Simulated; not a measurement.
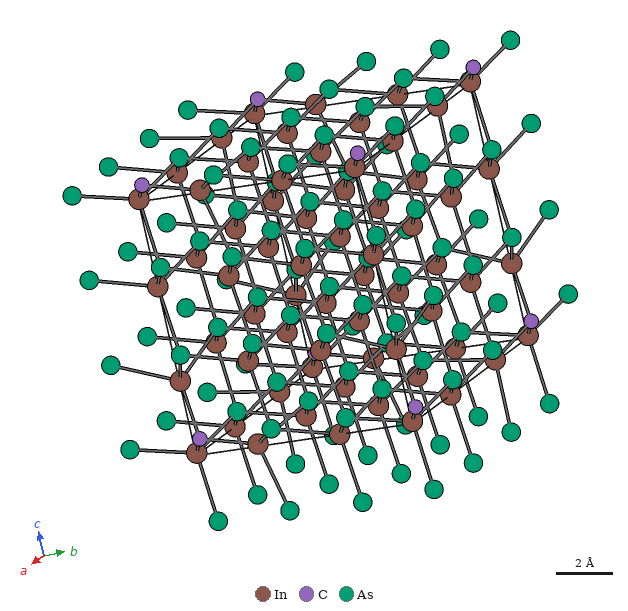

Figure: ball-and-stick view slightly off an axis. The wireframe shows the simulation cell. Some neighbours outside the box are added.

Unit-cell dimensions: a = 12.804 Å, b = 12.804 Å, c = 12.804 Å, α = 60.00°, β = 60.00°, γ = 60.00°.

Bonds are drawn for As–In up to 3.30 Å, C–In up to 2.80 Å (cut-off distances).

The composition is In$_{27}$As$_{26}$C.

Lattice type?

Face-centred cubic.

What lies around As?

Each As has four In in a distorted tetrahedral arrangement at about 2.6 to 2.7 Å.

What is the coordination of C?

Four In in a tetrahedral arrangement at about 2.2 Å.

How do the bonded atoms link up through the crystal?

The bonds build a three-dimensional framework.

The cell started as a structure as deposited in the Crystallography Open Database, repeated into a supercell with a point defect put in. The atoms were relaxed in a fixed cell with DFT, PBE, plane-wave PAW, scalar-relativistic.

A run of the calculation behind this (54 atoms in its input) took 2.7 min (wall time) on 4 threads of Intel Xeon Platinum 8375C (Ice Lake), with a peak memory of 6.3 GiB. The host was shared with other jobs. The program was a development build.
